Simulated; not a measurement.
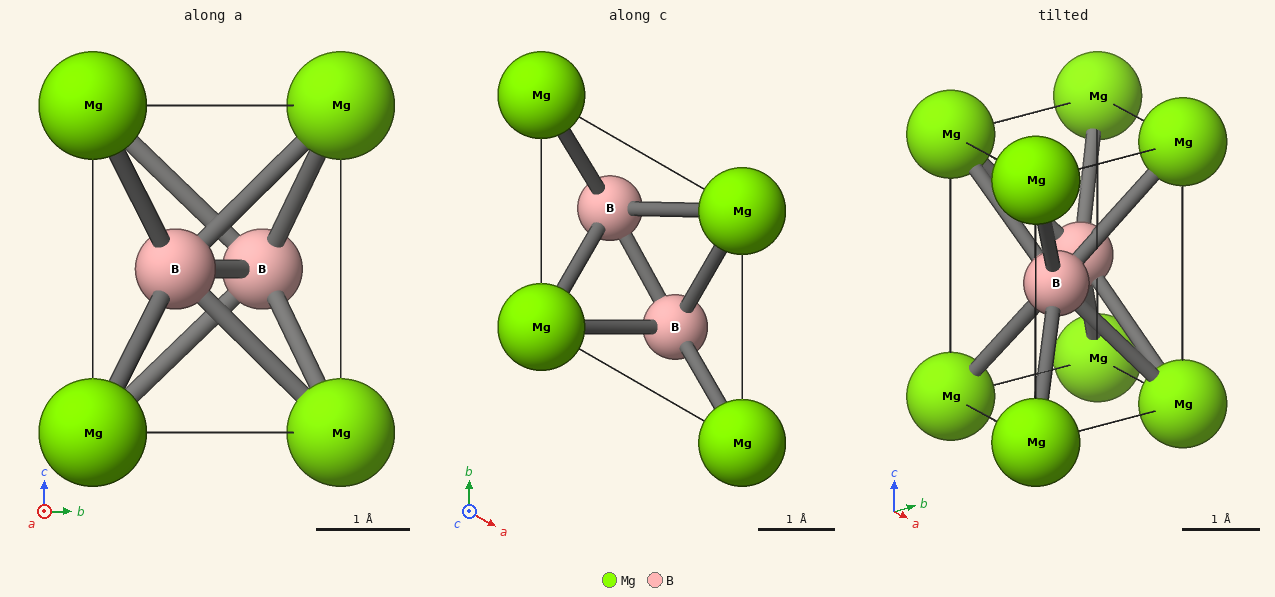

Ball-and-stick drawing of the structure, looking along the a axis, along the c axis and slightly off an axis. The unit cell is drawn as a box.

Notes on the structure:

The structure is one of MgB₂. Strictly the space group is Amm2 (No. 38, within 0.01 Å). It is a distorted form of a primitive hexagonal structure, space group P6/mmm (No. 191) within 0.25 Å: AlB₂ type. Atoms per cell: 3 (1 Mg, 2 B). About every Mg there are twelve B at about 2.5 Å. The B atoms are each bonded to six Mg and three B (about 2.5 Å to Mg, 1.7 to 1.8 Å to B). The bonds build a three-dimensional framework.

It goes back to a structure as deposited in the Crystallography Open Database. The cell was then strained or its atoms displaced on purpose. It was run through an electronic-structure code as a DFT input.

Run time: the PBEsol single point behind this (3 atoms in its input) took 29 s of wall time on one thread (processor not recorded). The program was a development build.
